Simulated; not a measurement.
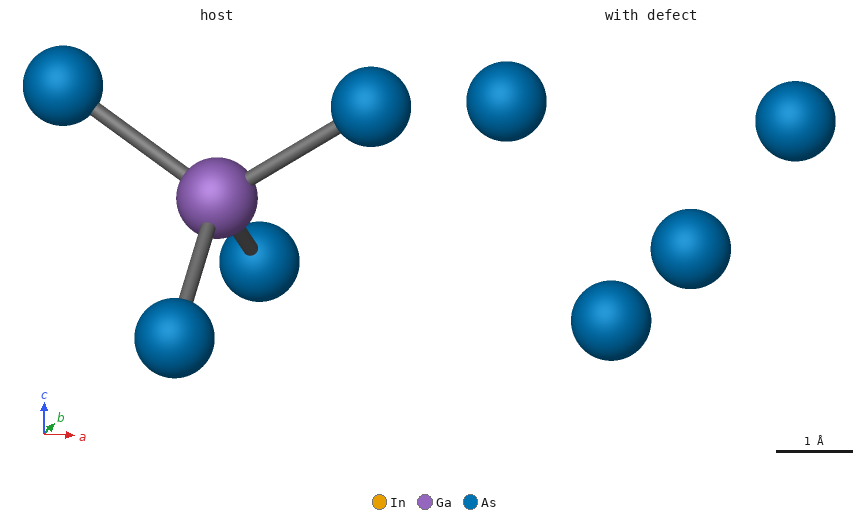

Left: perfect InGaAs₂. Right: the same region with one point defect, after relaxing the atoms in a supercell of 32 sites. The picture is a ball-and-stick view of the atoms within 3.8 Å of one point, seen slightly off an axis.

The calculation used an electronic-structure code, DFT PBE, scalar-relativistic, plane waves, PAW. Set-up: plane-wave cutoff 420 eV; k-point mesh 3 × 3 × 3; occupations gaussian; smearing width 0.1 eV; no spin polarisation. The cell is small and the k-mesh coarse, so the numbers are rough. The axes drawn are those of the host's conventional cell.

Q: Which defect is it?

A: A gallium atom is taken out (a vacancy).

The charge state of the cell is 0.

Q: How does the lattice respond?

A: Around the empty Ga site the host had 4 As at 2.52 Å; after relaxation the nearest atoms are 4 As at 2.30 Å. Of the host's atoms, an arsenic atom moves furthest from its site, by 0.24 Å. Relaxing the atoms from the host's sites lowers the energy by 0.26 eV. At a tolerance of 0.02 Å the relaxed supercell has space group I-42m.

Wall time of the runs, where recorded: PBE single point (32 atoms), 57 s on 4 threads of Intel Xeon Platinum 8259CL (Skylake/Cascade Lake); PBE relaxation (31 atoms), 4.9 min on 4 threads of Arm Neoverse V2. The times give a sense of scale, and aren't a controlled comparison. The machines were shared with other jobs. The program was a development build.
